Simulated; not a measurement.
# Geometry relaxation of Cu (part 1 of 3)

Cu (slab, 12 atoms in the cell), computed with DFT PBE+D3(BJ), scalar-relativistic, plane waves, PAW, no spin polarisation.

The structure derives from a Materials Project entry. The input holds or restrains some coordinates. It belongs to a series of runs on one base structure; here: clean slab, lower half held. Figures and captions count atoms from 1; the log counts them from 0 in places.

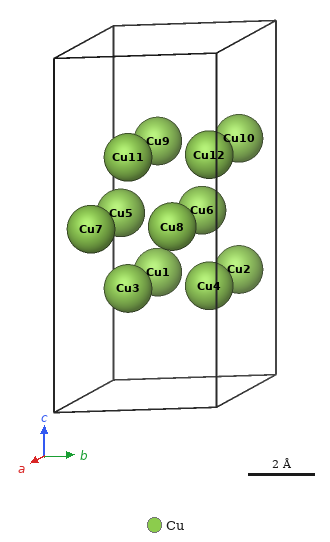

Fig. 1: The starting structure (spheres-only view of the cell of the calculation, with the vacuum cut short, seen slightly off an axis; atoms are numbered from 1 in the order of the input). An atom can appear more than once, as a periodic image.

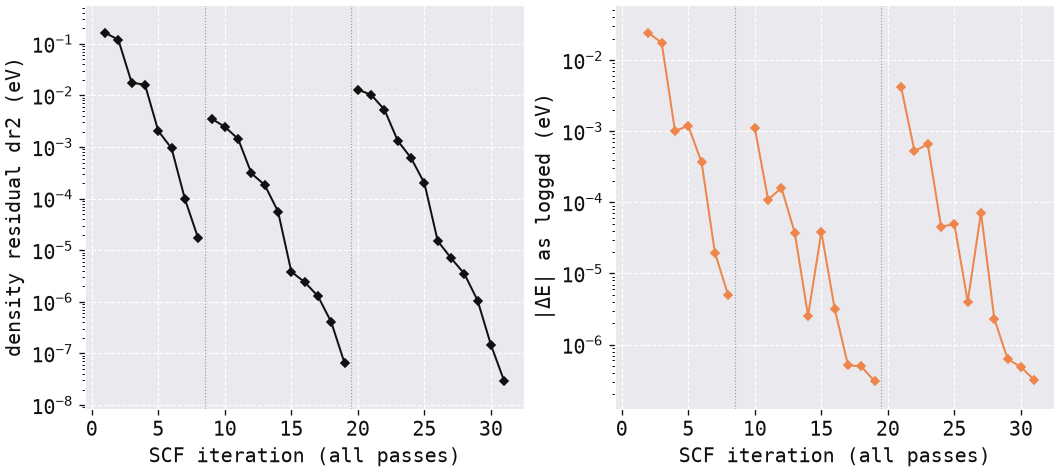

Fig. 2: Convergence of the self-consistent field: density residual dr2 and size of the energy change against the SCF iteration. The dotted lines part the SCF passes of the relaxation: geometry steps, rejected trials and re-solves on a re-selected basis. The passes take 8, 11 and 12 iterations.

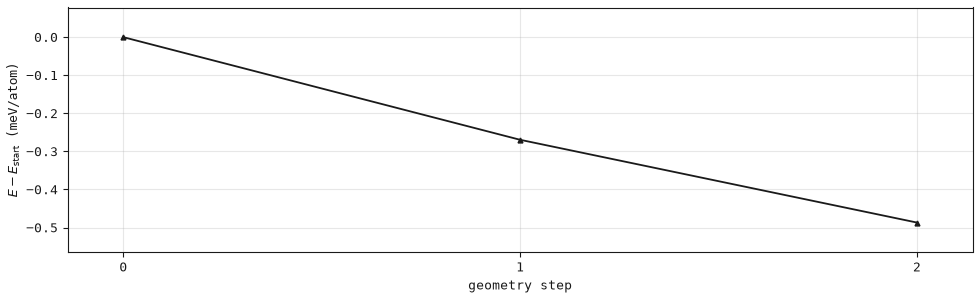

Fig. 3: Progress of the restrained relaxation, step by step (the first geometry is step 0 here and step 1 in the log).

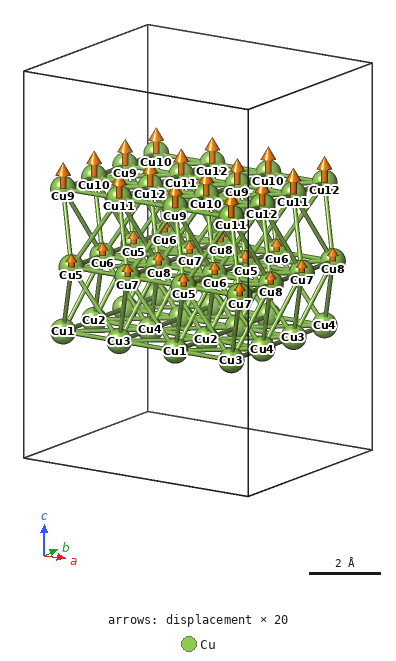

Fig. 4: The starting structure with the displacements as orange arrows, magnified 20 times (ball-and-stick view of the 2 × 2 repeat of the cell, with the vacuum cut short, seen slightly off an axis). The energy falls by 0.5 meV per atom in 2 geometry steps. The largest force component goes from 0.075 to 0.0021 eV/Å. The largest moves, 0.039 Å, are those of Cu9, Cu10, Cu11 and Cu12. The lattice vectors keep their values. Among the contacts that change: Cu1–Cu5 2.521 → 2.536 Å. (Atoms are counted from 1 in the order of the input.)

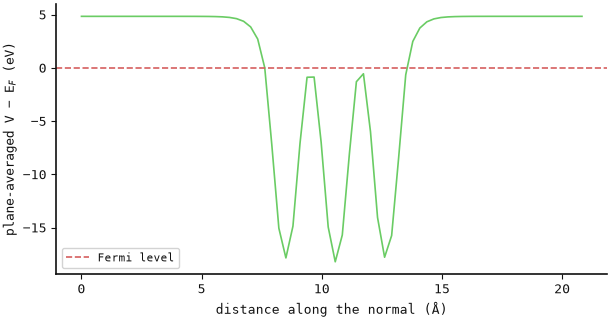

Fig. 5: Plane average of the electrostatic potential energy of an electron across the cell, from the Fermi level. The vacuum level lies 4.84 eV above the Fermi level.

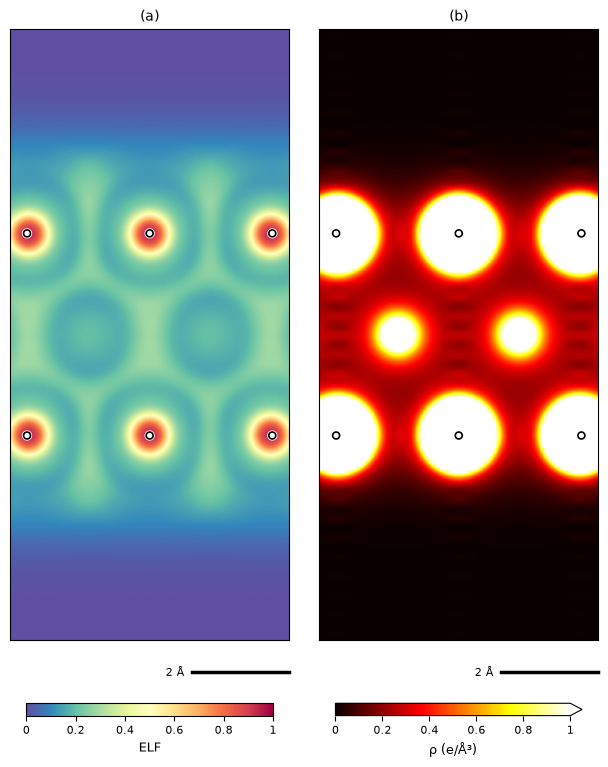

Fig. 6: (a) ELF; (b) valence pseudo-density on the (010) plane of the calculation cell, a cut from vacuum to vacuum. Circles mark the nuclei in the plane (Cu). Atoms in the plane: Cu. Cu–Cu (2.52 Å): the density is about 0.31 e/Å³ at the midpoint; the ELF is about 0.25 at the midpoint (no shared electron pair). The density dies away to nearly zero in the vacuum. The strong features right at Cu lie inside the PAW spheres (semicore, d or f shells) and say nothing about bonding. In a PAW calculation such maps are meaningful between the atoms, not at the nuclei.

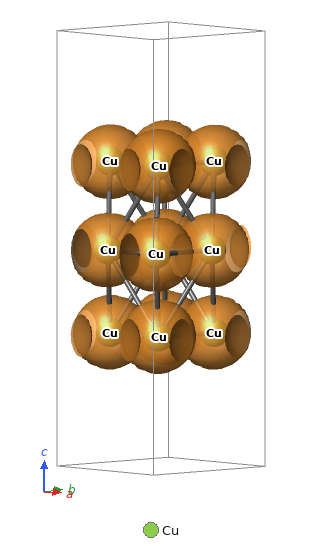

Fig. 7: Isosurface of the valence pseudo-density at 0.6 e/Å³ (orange), seen at an oblique angle. Sticks mark near contacts. At this value the density breaks into separate islands; it holds about 85 % of the electrons treated as valence (semicore included). It is pinched off along the Cu–Cu (2.52 Å) contacts. On the grid the lowest density along these lines, outside the cores, is 0.28 e/Å³ (Cu–Cu, 2.52 Å).

The input that produced these results follows, with the program's output.

Input file:
```yaml
crystal:
  lattice:
    - [5.0409715241, 0.0, 0.0]
    - [-2.5204857621, 4.3656093996, 0.0]
    - [0.0, 0.0, 21.1160119731]
  atoms:
    - { symbol: Cu, position: [0.1666666667, 0.3333333333, 0.4025381313] }
    - { symbol: Cu, position: [0.1666666667, 0.8333333333, 0.4025381313] }
    - { symbol: Cu, position: [0.6666666667, 0.3333333333, 0.4025381313] }
    - { symbol: Cu, position: [0.6666666667, 0.8333333333, 0.4025381313] }
    - { symbol: Cu, position: [0.3333333333, 0.1666666667, 0.5] }
    - { symbol: Cu, position: [0.3333333333, 0.6666666667, 0.5] }
    - { symbol: Cu, position: [0.8333333333, 0.1666666667, 0.5] }
    - { symbol: Cu, position: [0.8333333333, 0.6666666667, 0.5] }
    - { symbol: Cu, position: [0.1666666667, 0.3333333333, 0.5974618687] }
    - { symbol: Cu, position: [0.1666666667, 0.8333333333, 0.5974618687] }
    - { symbol: Cu, position: [0.6666666667, 0.3333333333, 0.5974618687] }
    - { symbol: Cu, position: [0.6666666667, 0.8333333333, 0.5974618687] }
basis:
  ecutwfc: 420
kpoints:
  mp_grid: { grid: [6, 6, 1] }
hamiltonian:
  xc: pbe
  dispersion: d3bj
scf:
  occupations: { method: gaussian, width: 0.1 }
output:
  forces: true
  eigenvalues: true
  write_density: true
  write_potential: true
  elf: true
  volumetric_format: npy
relax:
  adjacent_minimum: "off"
  f_tol: 0.03
  max_steps: 70
  constraints: [{ sites: [0, 1, 2, 3] }]
efield:
  axis: 3
  dipole_correction: true
  ramp_width: 0.04
```

Launch command:
```bash
dft run input.yaml --threads 2 --pin off --max-ram 5120MiB --backend cpu --events-out ev --progress --plain --runs-dir out
```

The program's output:
```
Engine: dft, x86_64-unknown-linux-gnu
Pseudopotentials: kind: paw
Pseudopotential: Cu, paw, valence charge 19, recommended cutoff 420 eV (normal), Cu.paw
Functional definition: PBE
  parameter kappa = 0.804
  parameter beta = 0.06672455060314922
  exchange = pbe_x(kappa = kappa, mu = beta*pi^2/3)
  correlation = pbe_c(beta = beta)
Crystal: 12 atoms, lattice volume = 464.698 Å³
Basis set: ecut = 420 eV, 9149 PW (Γ), exchange–correlation on 72×72×288 points (8 copies of the dense FFT grid, shifted against one another)
Bands: 137, of which v1, the nominal top of the filled ones, is band 114 counted from 1 (113 counted from 0)
Symmetry: 24 space group operations
k-points: 7 of 36 (time reversal used)
Non-local potential: Cu, projectors of the file, l = 0: 3, l = 1: 2, l = 2: 3, l = 3: 1
PAW form: soft (Blöchl's): semilocal exchange-correlation on the pseudo side does not see the compensation charge
PAW one-centre angular grid: Cu, 590 points (default); XC on 64 Gauss nodes
Initial density: superposition of atomic densities (neutral atoms: chi_scale 0, normalization atom), corrected by the library's trained network
Initial wavefunctions: pseudopotential atomic-orbital guess
Functional: x = pbe(κ = 0.804, μ = 0.2195149727645171), c = pbe(β = 0.06672455060314922)
SCF iter   1: F=—  HF=-79502.925847 eV  |F-HF|=—  |Δ(HF+E_count)|=         —  Δρ=2.13e-3  dr2=1.64e-1  ethr=1.77e-3  p=0.000 e·Å  D=1.29e-13 V/Å  ΔV_dip=-0.00 eV  dr2_dipole=1.04e-6  V_vac-E_F(+/−)=4.76/4.76 eV  ⟨swp⟩=6.9  Hψ=3887  notcnv=0  defer=47
efield: sawtooth ramp at fractional position 0.9800 (placed from the atoms, in the widest stretch of the axis that holds none; the zero of the levels goes with the place), width 0.0400; the density the first Hamiltonian is built on has a dipole p = 0.000 e·Å; the dipole correction subtracts the counter field D = 1.29e-13 V/Å, which shifts the + side's vacuum level by -0.00 eV against the − side's; the planar-averaged density in the ramp window peaks in size at 4.0e-5 e/Å³
preconditioner: auto → LDOS  [metal: Δε(μ)=0.063 eV  Ē_g=8.041 eV  σ=0.100 eV  W_gap=0.34  n_scr=94 (ndim 8)  ℏωp=19.8 eV  f_vac=0.653  D(μ)=11.43/eV (n_scr^D=80)  β→1.0]
SCF iter   2: F=—  HF=-79502.950069 eV  |F-HF|=—  |Δ(HF+E_count)|=   2.42e-2  Δρ=6.08e-3  dr2=1.20e-1  ethr=7.18e-5  p=-0.000 e·Å  D=-2.89e-5 V/Å  ΔV_dip=0.00 eV  dr2_dipole=5.18e-7  V_vac-E_F(+/−)=4.81/4.81 eV  ⟨swp⟩=2.1  Hψ=1717  notcnv=0  defer=110
SCF iter   3: F=—  HF=-79502.932533 eV  |F-HF|=—  |Δ(HF+E_count)|=   1.75e-2  Δρ=1.65e-3  dr2=1.76e-2  ethr=5.28e-5  p=-0.000 e·Å  D=-1.77e-5 V/Å  ΔV_dip=0.00 eV  dr2_dipole=2.33e-7  V_vac-E_F(+/−)=4.79/4.79 eV  ⟨swp⟩=2.0  Hψ=1291  notcnv=0  defer=110
SCF iter   4: F=—  HF=-79502.933546 eV  |F-HF|=—  |Δ(HF+E_count)|=   1.01e-3  Δρ=1.73e-3  dr2=1.62e-2  ethr=7.72e-6  p=-0.000 e·Å  D=-6.65e-6 V/Å  ΔV_dip=0.00 eV  dr2_dipole=7.76e-9  V_vac-E_F(+/−)=4.79/4.79 eV  ⟨swp⟩=2.0  Hψ=1204  notcnv=0  defer=110
SCF iter   5: F=—  HF=-79502.932356 eV  |F-HF|=—  |Δ(HF+E_count)|=   1.19e-3  Δρ=7.19e-4  dr2=2.05e-3  ethr=7.10e-6  p=-0.000 e·Å  D=-1.11e-6 V/Å  ΔV_dip=0.00 eV  dr2_dipole=2.67e-10  V_vac-E_F(+/−)=4.80/4.80 eV  ⟨swp⟩=1.9  Hψ=986  notcnv=0  defer=110
SCF iter   6: F=—  HF=-79502.932720 eV  |F-HF|=—  |Δ(HF+E_count)|=   3.64e-4  Δρ=5.04e-4  dr2=9.45e-4  ethr=9.00e-7  p=-0.000 e·Å  D=-3.30e-6 V/Å  ΔV_dip=0.00 eV  dr2_dipole=1.07e-8  V_vac-E_F(+/−)=4.81/4.81 eV  ⟨swp⟩=2.0  Hψ=1280  notcnv=0  defer=110
SCF iter   7: F=—  HF=-79502.932701 eV  |F-HF|=—  |Δ(HF+E_count)|=   1.96e-5  Δρ=1.72e-4  dr2=9.87e-5  ethr=4.14e-7  p=-0.000 e·Å  D=-5.15e-7 V/Å  ΔV_dip=0.00 eV  dr2_dipole=4.47e-9  V_vac-E_F(+/−)=4.81/4.81 eV  ⟨swp⟩=2.0  Hψ=1302  notcnv=0  defer=110
SCF iter   8: F=-79502.932708 eV  HF=-79502.932706 eV  |F-HF|=2.64e-6  |Δ(HF+E_count)|=   4.96e-6  Δρ=6.18e-5  dr2=1.70e-5  ethr=9.87e-9  p=-0.000 e·Å  D=-5.00e-8 V/Å  ΔV_dip=0.00 eV  dr2_dipole=1.85e-9  V_vac-E_F(+/−)=4.82/4.82 eV  ⟨swp⟩=19.9  Hψ=10093  notcnv=0
SCF 1 converged in 8 iterations: F = -79502.932708 eV  dr2 = 1.70e-5
  greatest PAW one-centre occupation: 1.000 electrons in one spin orbital (limit 2), on the Cu atom at site 11 (counted from 0), in its partial waves of l = 0
relax step   1: F+E_penalty+E_count = -79502.93270842 eV  Δ(F+E_penalty+E_count) = +0.000e0 eV  max|allowed force component| = 7.480e-2 eV/Å  Δτ_max = 0.0000 Å  (8 SCF iters, dr2 threshold 2.25e-5 eV, accepted)
Initial density: handed on by an earlier stage of this run
Initial wavefunctions: those handed on with the density
iter 1 solved again at ethr=1.58e-6 eV; its pass at ethr=3.10e-3 eV (dr2=3.61e-3 eV) is discarded
SCF iter   1: F=—  HF=-79502.937229 eV  |F-HF|=—  |Δ(HF+E_count)|=         —  Δρ=1.12e-3  dr2=3.56e-3  ethr=1.58e-6  p=0.000 e·Å  D=1.21e-6 V/Å  ΔV_dip=-0.00 eV  dr2_dipole=1.62e-6  V_vac-E_F(+/−)=4.81/4.81 eV  ⟨swp⟩=2.9  Hψ=3112  notcnv=0  defer=110
efield: sawtooth ramp at fractional position 0.9800 (handed on by an earlier solve), width 0.0400; the density the first Hamiltonian is built on has a dipole p = 0.000 e·Å; the dipole correction subtracts the counter field D = 1.21e-6 V/Å, which shifts the + side's vacuum level by -0.00 eV against the − side's; the planar-averaged density in the ramp window peaks in size at 2.7e-5 e/Å³
preconditioner: auto → LDOS  [metal: Δε(μ)=0.083 eV  Ē_g=8.056 eV  σ=0.100 eV  W_gap=0.39  n_scr=94 (ndim 8)  ℏωp=19.8 eV  f_vac=0.652  D(μ)=12.99/eV (n_scr^D=80)  β→1.0]
SCF iter   2: F=—  HF=-79502.936133 eV  |F-HF|=—  |Δ(HF+E_count)|=   1.10e-3  Δρ=5.15e-4  dr2=2.47e-3  ethr=1.56e-6  p=0.001 e·Å  D=4.82e-4 V/Å  ΔV_dip=-0.01 eV  dr2_dipole=4.05e-4  V_vac-E_F(+/−)=4.81/4.82 eV  ⟨swp⟩=2.0  Hψ=1522  notcnv=0  defer=110
SCF iter   3: F=—  HF=-79502.936024 eV  |F-HF|=—  |Δ(HF+E_count)|=   1.09e-4  Δρ=6.42e-4  dr2=1.44e-3  ethr=1.08e-6  p=0.000 e·Å  D=2.86e-5 V/Å  ΔV_dip=-0.00 eV  dr2_dipole=6.02e-5  V_vac-E_F(+/−)=4.82/4.82 eV  ⟨swp⟩=2.0  Hψ=1296  notcnv=0  defer=110
SCF iter   4: F=—  HF=-79502.935864 eV  |F-HF|=—  |Δ(HF+E_count)|=   1.60e-4  Δρ=1.46e-4  dr2=3.09e-4  ethr=6.32e-7  p=0.000 e·Å  D=1.06e-4 V/Å  ΔV_dip=-0.00 eV  dr2_dipole=3.87e-5  V_vac-E_F(+/−)=4.82/4.82 eV  ⟨swp⟩=2.0  Hψ=1251  notcnv=0  defer=110
SCF iter   5: F=—  HF=-79502.935902 eV  |F-HF|=—  |Δ(HF+E_count)|=   3.76e-5  Δρ=1.47e-4  dr2=1.84e-4  ethr=1.36e-7  p=0.000 e·Å  D=8.38e-5 V/Å  ΔV_dip=-0.00 eV  dr2_dipole=2.53e-5  V_vac-E_F(+/−)=4.82/4.82 eV  ⟨swp⟩=2.1  Hψ=1280  notcnv=0  defer=110
SCF iter   6: F=—  HF=-79502.935899 eV  |F-HF|=—  |Δ(HF+E_count)|=   2.55e-6  Δρ=9.70e-5  dr2=5.63e-5  ethr=8.08e-8  p=0.000 e·Å  D=2.26e-5 V/Å  ΔV_dip=-0.00 eV  dr2_dipole=5.49e-6  V_vac-E_F(+/−)=4.82/4.82 eV  ⟨swp⟩=2.0  Hψ=1265  notcnv=0  defer=110
SCF iter   7: F=—  HF=-79502.935937 eV  |F-HF|=—  |Δ(HF+E_count)|=   3.83e-5  Δρ=2.14e-5  dr2=3.83e-6  ethr=2.47e-8  p=0.000 e·Å  D=1.92e-6 V/Å  ΔV_dip=-0.00 eV  dr2_dipole=6.15e-7  V_vac-E_F(+/−)=4.82/4.82 eV  ⟨swp⟩=2.0  Hψ=1180  notcnv=0  defer=110
SCF iter   8: F=—  HF=-79502.935941 eV  |F-HF|=—  |Δ(HF+E_count)|=   3.22e-6  Δρ=1.80e-5  dr2=2.42e-6  ethr=1.68e-9  p=-0.000 e·Å  D=-3.55e-6 V/Å  ΔV_dip=0.00 eV  dr2_dipole=2.81e-7  V_vac-E_F(+/−)=4.82/4.82 eV  ⟨swp⟩=2.0  Hψ=1294  notcnv=0  defer=110
SCF iter   9: F=—  HF=-79502.935941 eV  |F-HF|=—  |Δ(HF+E_count)|=   5.16e-7  Δρ=8.92e-6  dr2=1.29e-6  ethr=1.06e-9  p=-0.000 e·Å  D=-1.54e-6 V/Å  ΔV_dip=0.00 eV  dr2_dipole=2.30e-7  V_vac-E_F(+/−)=4.82/4.82 eV  ⟨swp⟩=1.0  Hψ=849  notcnv=0  defer=110
SCF iter  10: F=—  HF=-79502.935942 eV  |F-HF|=—  |Δ(HF+E_count)|=   4.93e-7  Δρ=6.22e-6  dr2=4.05e-7  ethr=5.67e-10  p=-0.000 e·Å  D=-1.90e-6 V/Å  ΔV_dip=0.00 eV  dr2_dipole=6.45e-8  V_vac-E_F(+/−)=4.82/4.82 eV  ⟨swp⟩=1.7  Hψ=862  notcnv=0  defer=110
SCF iter  11: F=-79502.935942 eV  HF=-79502.935942 eV  |F-HF|=7.82e-8  |Δ(HF+E_count)|=   3.07e-7  Δρ=3.27e-6  dr2=6.49e-8  ethr=4.39e-11  p=-0.000 e·Å  D=-9.50e-7 V/Å  ΔV_dip=0.00 eV  dr2_dipole=8.69e-9  V_vac-E_F(+/−)=4.82/4.82 eV  ⟨swp⟩=15.1  Hψ=7538  notcnv=0
SCF 2 converged in 11 iterations: F = -79502.935942 eV  dr2 = 6.49e-8
  greatest PAW one-centre occupation: 1.000 electrons in one spin orbital (limit 2), on the Cu atom at site 3 (counted from 0), in its partial waves of l = 0
relax step   2: F+E_penalty+E_count = -79502.93594205 eV  Δ(F+E_penalty+E_count) = -3.234e-3 eV  max|allowed force component| = 4.926e-2 eV/Å  Δτ_max = 0.0130 Å  (11 SCF iters, accepted)
```

Run time: a run of the PBE+D3(BJ) relaxation behind this (12 atoms in its input) took 2.5 min on 2 threads of Intel Xeon at 2.5 GHz (Skylake/Cascade Lake), with a peak memory of 1.1 GiB. The host was shared, so the time is rough. The program was a development build.
